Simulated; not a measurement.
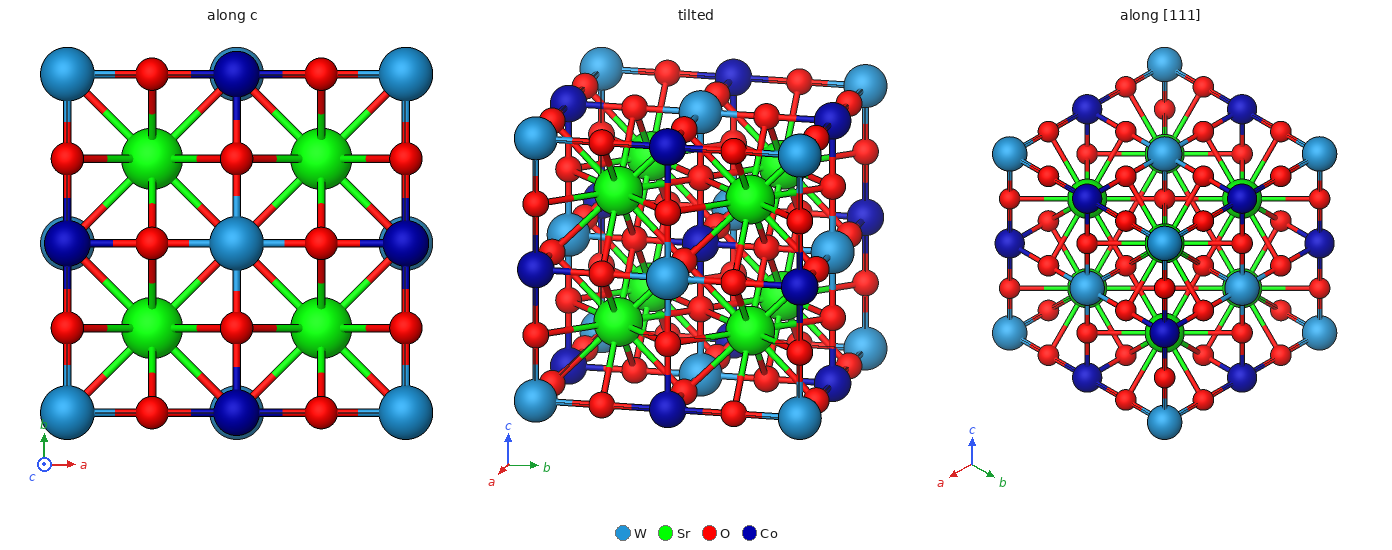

Structure drawing (ball-and-stick), viewed along the c axis, slightly off an axis and along [111]. Lines trace the edges of the conventional unit cell.

The composition is Sr2CoWO6.

**Which textbook structure type do you recognise?**

Double perovskite (elpasolite, K₂NaAlF₆ type).

**What are the neighbours of O?**

Each O has four Sr, one W and one Co in a distorted octahedral arrangement.

**Describe the connectivity.**

The bonds build a three-dimensional framework.

Shown is a structure as deposited in the Crystallography Open Database, scaled to 101.1 % of the listed volume, as it stood before any relaxation. A calculation with the program used it as input.

At this level of theory the cell isn't at rest (stretched, at -7 GPa and force components up to 1.2 eV/Å), so its distances can differ from those at equilibrium, the more so the softer the solid.

Cost: the run behind this (10 atoms in its input) needed 83 s (wall time) on one thread of Arm Neoverse V2. Command: `dft run input.yaml --threads 1 --pin off --max-ram 2560MiB --backend cpu --events-out ev --progress --plain --runs-dir out`. The host was shared, and the program was a development build.
